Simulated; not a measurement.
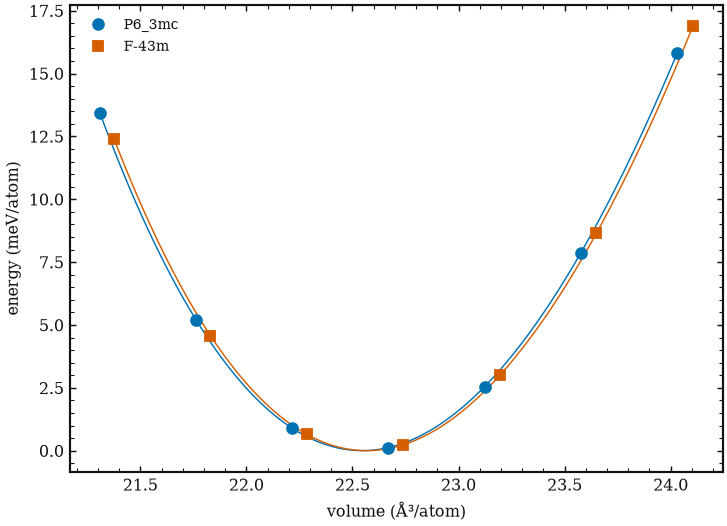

Plotted: energy against volume, with one curve for each structure, for MgS. Each energy curve has its own zero, so the curves don't rank the structures.

Method: plane-wave DFT, no spin polarisation; energies at scaled volumes of the given cell, shape and fractions fixed, counted from the fit's minimum, third-order Birch-Murnaghan fit. Level: PBEsol.

```tsv
setting	value
occupations	Fermi–Dirac
smearing width	0.05 eV
potentials	built-in PAW
wave cutoff	420 eV
density cutoff	1680 eV
```

Settings that differ: P6_3mc: k mesh 8×8×4; F-43m: k mesh 8×8×8.

Caveats: the atomic fractions, and in a volume scan the shape, are frozen while scaling, which makes layered, chain and framework solids too stiff.

Of two timed runs behind this (PBEsol equation of state), the shorter took 5.7 s of wall time and the longer 19 s, on 1 to 2 threads of Intel Xeon 6975P-C (Granite Rapids) or Intel Xeon at 2.3 GHz. Shared hosts; development build.
